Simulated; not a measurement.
# Mo: a failed or faulty run and its cure

System: Mo (Cmme, 4 atoms in the cell).
Method of the first run: DFT, PBE, plane waves, PAW, no spin polarisation.

The structure derives from an entry of the Crystallography Open Database. Some settings of this run were made unusual or wrong on purpose. Text and figures count atoms from 1; the logs count them from 0 in places.

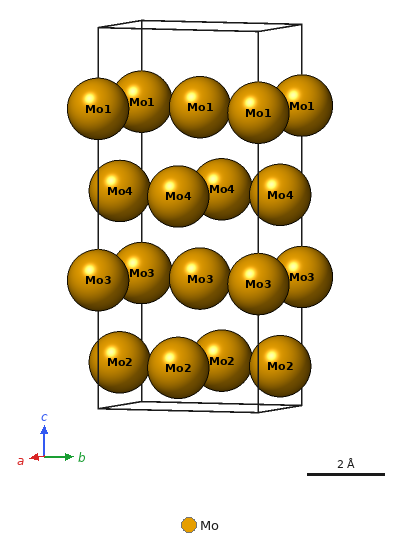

**Figure 1.** The structure as given in the input (spheres-only view of the cell 2 times as large as that of the calculation, set on its symmetry axes, seen at an oblique angle; atoms are numbered from 1 in the order of the input). An atom can appear more than once, as a periodic image.

The input, the first run:
```yaml
crystal:
  lattice:
    - [-1.5802194352, 1.5802194352, -1.5802194352]
    - [-1.5802194352, -1.5802194352, 1.5802194352]
    - [0.0, 7.0279845218, 7.0279845218]
  atoms:
    - { symbol: Mo, position: [0.0, 0.0, 0.7869636033] }
    - { symbol: Mo, position: [0.5, 0.5, 0.1124233719] }
    - { symbol: Mo, position: [0.0, 0.0, 0.3372701157] }
    - { symbol: Mo, position: [0.5, 0.5, 0.5621168595] }
basis:
  ecutwfc: "50 eV"
kpoints:
  mp_grid: { grid: [23, 23, 7] }
hamiltonian:
  xc: pbe
scf:
  occupations: { method: gaussian, width: 0.15 }
  max_iter: 50
output:
  forces: true
  eigenvalues: true
  stress: true
```

Command:
```bash
dft run input.yaml --threads 2 --pin off --max-ram 5120MiB --backend cpu --events-out ev --progress --plain --runs-dir out
```

Hardware: 2 threads of Arm Neoverse V1, 24 GiB of memory available, shared host.

Output, shortened to warnings, some set-up lines, iterations and results (the first run):
```
Warning: basis.ecutwfc = 50 eV is below the records' recommended 420 eV, and the density's cutoff is lower with it unless basis.ecutrho_ratio is high enough to keep the records' density cutoff: compare with a run at a higher cutoff
Basis set: ecut = 50 eV, 61 PW (Γ), exchange–correlation on 16×16×48 points (8 copies of the dense FFT grid, shifted against one another)
Symmetry: 8 space group operations
k-points: 576 of 3703
Initial density: superposition of atomic densities (neutral atoms: chi_scale 0, normalization atom), corrected by the library's trained network
[...]
SCF iter   1: F=—  HF=-19073.515825 eV  |F-HF|=—  |Δ(HF+E_count)|=         —  Δρ=9.64e-1  dr2=6.45e2  ethr=1.77e-3  ⟨swp⟩=1.0  Hψ=32466  notcnv=0
SCF iter   2: F=—  HF=-18826.283633 eV  |F-HF|=—  |Δ(HF+E_count)|=    2.47e2  Δρ=6.71e-1  dr2=3.26e2  ethr=1.77e-3  ⟨swp⟩=1.0  Hψ=75687  notcnv=0
SCF iter   3: F=—  HF=-18571.427700 eV  |F-HF|=—  |Δ(HF+E_count)|=    2.55e2  Δρ=8.24e-2  dr2=5.99e0  ethr=1.77e-3  ⟨swp⟩=2.9  Hψ=54885  notcnv=0  defer=2002
SCF iter   4: F=—  HF=-18568.706630 eV  |F-HF|=—  |Δ(HF+E_count)|=    2.72e0  Δρ=1.23e-2  dr2=1.18e-1  ethr=1.77e-3  ⟨swp⟩=2.0  Hψ=34092  notcnv=0  defer=1985
SCF iter   5: F=—  HF=-18568.682418 eV  |F-HF|=—  |Δ(HF+E_count)|=   2.42e-2  Δρ=3.10e-3  dr2=1.68e-2  ethr=2.10e-4  ⟨swp⟩=1.1  Hψ=21700  notcnv=0  defer=1957
SCF iter   6: F=—  HF=-18568.679427 eV  |F-HF|=—  |Δ(HF+E_count)|=   2.99e-3  Δρ=5.92e-4  dr2=3.66e-4  ethr=3.00e-5  ⟨swp⟩=1.8  Hψ=22649  notcnv=0  defer=1957
SCF iter   7: F=—  HF=-18568.679327 eV  |F-HF|=—  |Δ(HF+E_count)|=   9.95e-5  Δρ=7.07e-5  dr2=5.37e-6  ethr=6.53e-7  ⟨swp⟩=2.0  Hψ=25928  notcnv=0  defer=1950
SCF iter   8: F=—  HF=-18568.681374 eV  |F-HF|=—  |Δ(HF+E_count)|=   2.05e-3  Δρ=1.92e-5  dr2=6.99e-7  ethr=9.58e-9  ⟨swp⟩=2.0  Hψ=29080  notcnv=0  defer=1962
SCF iter   9: F=-18568.681374 eV  HF=-18568.681374 eV  |F-HF|=7.76e-9  |Δ(HF+E_count)|=   1.18e-7  Δρ=3.72e-6  dr2=1.08e-8  ethr=1.79e-10  ⟨swp⟩=8.3  Hψ=74284  notcnv=0
SCF 1 converged in 9 iterations: F = -18568.681374 eV  dr2 = 1.08e-8
SCF converged after 9 iterations
Free energy (F): -18568.681374 eV
Harris-Foulkes:  -18568.681374 eV  (|F-HF|=7.76e-9)
Internal energy: -18568.660428 eV  (E = F + TS)
E sigma→0 (E₀):  -18568.670901 eV
Entropy (-TS):   -0.020946 eV (-5.236 meV/atom)
Fermi energy:    29.484568 eV
--- Per-component energies (eV) ---
  E_band       = -67.398235
  E_kinetic    = 1285.153540
  E_local      = -1341.700299  (includes V_loc(G=0)·N_el)
  E_nonlocal   = 133.764759
  E_hartree    = 416.895274
  E_xc         = -673.362826
  E_vxc        = -848.518382  (∫ρ·V_xc dr)
  E_paw        = -12427.444317  (= ΣΔE_a)
  E_vpaw       = -129.852008  (= ΣTr[D̂ρ^β])
  E_aug_tail   = -0.036380  (compensation charges beyond the density's cutoff)
  E_ewald      = -5961.930178
  E_smearing   = -0.020946  (= −TS)
  E_closure    = 0.000000  (closes the sum)
  Σ components = -18568.681374   (vs F -18568.681374, Δ=0.00e0)
--- Forces (eV/Å), atoms counted from 1 ---
  atom   1  Mo     0.00000000   -18.93659097   -18.93659097
  atom   2  Mo     0.00000000    18.93659097    18.93659097
  atom   3  Mo     0.00000000    -2.71193623    -2.71193623
  atom   4  Mo     0.00000000     2.71193623     2.71193623
  max |Σ_I F_I| component: 4.44e-16 eV/Å
--- Stress (GPa, compression-positive) ---
    -2830.705849      -0.000000       0.000000
        0.000000   -2823.641131       0.162524
        0.000000       0.162524   -2823.641131
  P = ⅓ Tr σ = -2825.9960 GPa (-28259.960 kbar)
```

### Diagnose this run and give a change of the input that cures it.

A setting was made wrong on purpose: a cutoff far too low (`basis.ecutwfc`). The plane-wave basis is far from complete, so energies, forces and above all the stress are wrong. The program still converged; that alone doesn't make its numbers results for the intended system. The program warns: the cutoff is below the recommended one.

A run of the same system that converges differs from this input as follows (lines with − go, lines with + come):
```diff
-  ecutwfc: "50 eV"
+  ecutwfc: 420
-  max_iter: 50
```

Output, shortened to warnings, some set-up lines, iterations and results (the second run):
```
Basis set: ecut = 420 eV, 1375 PW (Γ), exchange–correlation on 40×40×144 points (8 copies of the dense FFT grid, shifted against one another)
Symmetry: 8 space group operations
k-points: 576 of 3703
Initial density: superposition of atomic densities (neutral atoms: chi_scale 0, normalization atom), corrected by the library's trained network
[...]
SCF iter   1: F=—  HF=-19822.846867 eV  |F-HF|=—  |Δ(HF+E_count)|=         —  Δρ=1.05e-2  dr2=9.13e-1  ethr=1.77e-3  ⟨swp⟩=4.7  Hψ=69235  notcnv=0
SCF iter   2: F=—  HF=-19822.822017 eV  |F-HF|=—  |Δ(HF+E_count)|=   2.48e-2  Δρ=5.26e-3  dr2=2.96e-1  ethr=1.63e-3  ⟨swp⟩=5.5  Hψ=115372  notcnv=0
SCF iter   3: F=—  HF=-19822.809584 eV  |F-HF|=—  |Δ(HF+E_count)|=   1.24e-2  Δρ=9.91e-4  dr2=4.89e-3  ethr=5.29e-4  ⟨swp⟩=1.0  Hψ=27648  notcnv=0
SCF iter   4: F=—  HF=-19822.808976 eV  |F-HF|=—  |Δ(HF+E_count)|=   6.08e-4  Δρ=2.50e-4  dr2=1.67e-4  ethr=8.73e-6  ⟨swp⟩=2.3  Hψ=26315  notcnv=0
SCF iter   5: F=—  HF=-19822.808949 eV  |F-HF|=—  |Δ(HF+E_count)|=   2.68e-5  Δρ=7.21e-5  dr2=8.29e-6  ethr=2.97e-7  ⟨swp⟩=2.0  Hψ=25461  notcnv=0
SCF iter   6: F=—  HF=-19822.808954 eV  |F-HF|=—  |Δ(HF+E_count)|=   5.18e-6  Δρ=1.71e-5  dr2=4.30e-7  ethr=1.48e-8  ⟨swp⟩=2.0  Hψ=27149  notcnv=0
SCF iter   7: F=-19822.808954 eV  HF=-19822.808954 eV  |F-HF|=7.05e-9  |Δ(HF+E_count)|=   6.55e-8  Δρ=3.91e-6  dr2=1.43e-8  ethr=1.79e-10  ⟨swp⟩=8.3  Hψ=84638  notcnv=0
SCF 1 converged in 7 iterations: F = -19822.808954 eV  dr2 = 1.43e-8
SCF converged after 7 iterations
Free energy (F): -19822.808954 eV
Harris-Foulkes:  -19822.808954 eV  (|F-HF|=7.05e-9)
Internal energy: -19822.777705 eV  (E = F + TS)
E sigma→0 (E₀):  -19822.793329 eV
Entropy (-TS):   -0.031249 eV (-7.812 meV/atom)
Fermi energy:    18.397508 eV
--- Per-component energies (eV) ---
  E_band       = -365.979182
  E_kinetic    = 1754.960274
  E_local      = -4098.288232  (includes V_loc(G=0)·N_el)
  E_nonlocal   = 571.131248
  E_hartree    = 1446.164046
  E_xc         = -730.250813
  E_vxc        = -911.011544  (∫ρ·V_xc dr)
  E_paw        = -12804.564220  (= ΣΔE_a)
  E_vpaw       = -575.101777  (= ΣTr[D̂ρ^β])
  E_aug_tail   = 0.000170  (compensation charges beyond the density's cutoff)
  E_ewald      = -5961.930178
  E_smearing   = -0.031249  (= −TS)
  E_closure    = 0.000000  (closes the sum)
  Σ components = -19822.808954   (vs F -19822.808954, Δ=0.00e0)
--- Forces (eV/Å), atoms counted from 1 ---
  atom   1  Mo     0.00000000     0.71518284     0.71518284
  atom   2  Mo     0.00000000    -0.71518284    -0.71518284
  atom   3  Mo     0.00000000    -0.22587835    -0.22587835
  atom   4  Mo     0.00000000     0.22587835     0.22587835
  max |Σ_I F_I| component: 1.11e-16 eV/Å
--- Stress (GPa, compression-positive) ---
       -7.715392       0.000000       0.000000
        0.000000     -11.387445      -3.058182
        0.000000      -3.058182     -11.387445
  P = ⅓ Tr σ = -10.1634 GPa (-101.634 kbar)
```

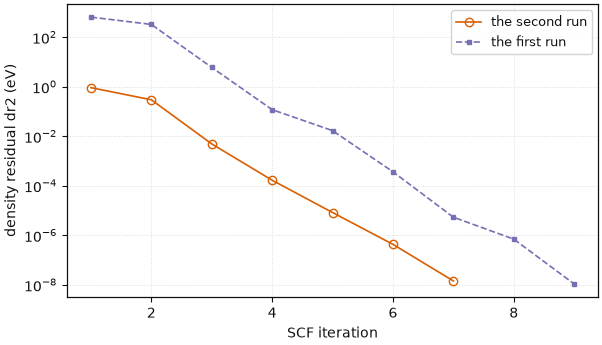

**Figure 2.** Convergence of the two runs: density residual dr2 against the SCF iteration. The second run takes 7 iterations in all, and the first run takes 9.

The two runs side by side:

| quantity | the first run | the second run |
| --- | --- | --- |
| outcome | converged | converged |
| free energy per atom (eV) | −4642.1703 | −4955.7022 |
| energy per atom, smearing taken to zero (eV) | −4642.1677 | −4955.6983 |
| gap on the mesh (eV) | 0.00 | 0.00 |
| pressure (GPa) | −2826.00 | −10.16 |
| largest force (eV/Å) | 26.780 | 1.011 |
| SCF iterations | 9 | 7 |
| irreducible k-points | 576 | 576 |
| plane waves at Γ | 61 | 1375 |
| wall time (shared host) | 5.5 s | 40 s |

The free energy of the second run is 313531.9 meV per atom lower, which comes mainly from the change of cutoff or grids; a solver setting shouldn't move a converged energy. The pressure goes from −2826.00 to −10.16 GPa. The largest force goes from 26.780 to 1.011 eV/Å. More plane waves can only lower the energy of a fixed Hamiltonian, so the higher cutoff gives the lower value. The lower cutoff gives the lower pressure, as an incomplete plane-wave basis does (Pulay stress). The SCF takes 7 iterations against 9. The plane waves at Γ go from 61 to 1375. On the same kind of shared host the second run took about 7.4 times as long.

Notes on the second run: The cell is under a tension of 10.2 GPa at this level, so it is not at its volume of zero pressure.
